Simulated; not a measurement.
```yaml
crystal:
  lattice:
    - [3.18832, 0.00000, 0.00000]
    - [-1.59416, 2.76116, 0.00000]
    - [0.00000, 0.00000, 5.29007]
  atoms:
    - { symbol: B, position: [0.66667, 0.33333, 0.50041] }
    - { symbol: B, position: [0.33333, 0.66667, 0.00041] }
    - { symbol: P, position: [0.66667, 0.33333, 0.87459] }
    - { symbol: P, position: [0.33333, 0.66667, 0.37459] }
```

Space group P6_3mc. This isn't the usual form at ambient conditions. The cell comes from a database of computed structures, not from a measurement.

Theory: DFT r2SCAN, scalar-relativistic, plane waves, PAW.

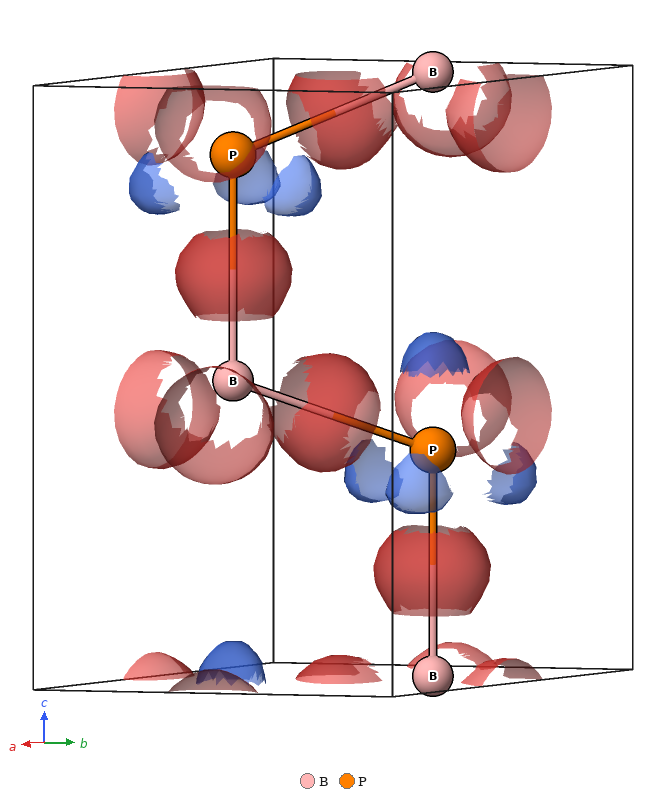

BP. Density of the crystal less the sum of free-atom densities: red surfaces at +0.1 and blue ones at −0.1 e/Å³, in the conventional cell seen at an oblique angle (the regions close to the nuclei are left out). Cores are masked to 0.7 Å (B) and 0.8 Å (P).

The plotted fields are those of the smooth pseudo-waves, so they aren't physical inside the PAW spheres.

Q: Read the map: where is density gained and where lost?

A: B–P (1.96 Å): Δρ is +0.29 e/Å³ at the midpoint, where it peaks: covalent bond charge.
- Over the whole cell, outside the masked cores, the largest gain, 0.29 e/Å³, lies 1.0 Å from a phosphorus nucleus and 1.0 Å from a boron one, and the largest loss, 0.14 e/Å³, lies 0.9 Å from a phosphorus nucleus.
- The rearranged charge, half the integral of |Δρ|, is about 0.29 e an atom.
- Bader charges: B +0.63 and P −0.64 e.

Time and hardware: the run behind this (4 atoms in its input) took 53 s of wall time on one thread of Arm Neoverse V2. The command was `dft run input.yaml --threads 1 --pin off --max-ram 2560MiB --backend cpu --events-out ev --progress --plain --runs-dir out`. The host was shared, and the program was a development build.
